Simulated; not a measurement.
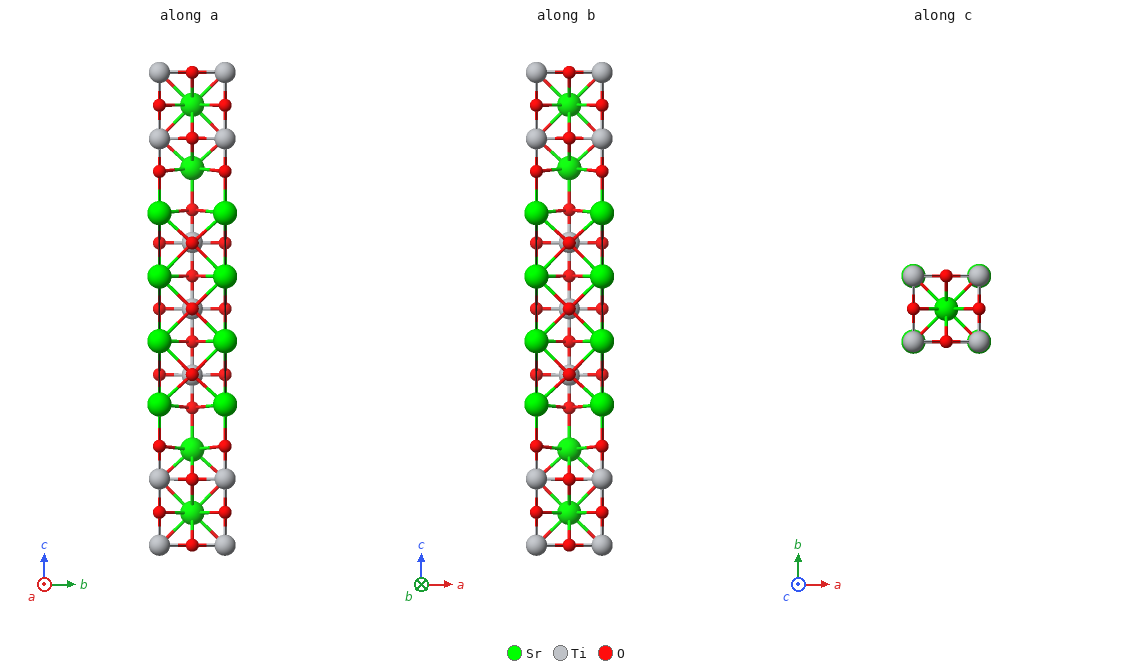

The crystal in a ball-and-stick representation, seen along the a axis, along the b axis and along the c axis. The conventional unit cell is drawn as a box.

A stick is drawn for O–Sr up to 3.35 Å, O–Ti up to 2.48 Å (cut-off distances).

The composition is Sr₄Ti₃O₁₀.

> Give the coordination environment of Ti.

Six O in an octahedral arrangement.

> In how many dimensions do the bonds extend?

With all bonds counted the structure is a three-dimensional framework. Leaving out the bonds to Sr, what remains is Ti3O10 layers parallel to (001).

The cell started as a structure listed in the Materials Project. Atoms and cell were optimised with DFT, PBE, plane waves, PAW.

Timing: the PBE relaxation behind this (17 atoms in its input) needed 10 s of wall time on one NVIDIA H100 GPU, with 4 threads of AMD EPYC 7R13 (Zen 3). The host was shared, so the time is rough. The program was a development build.
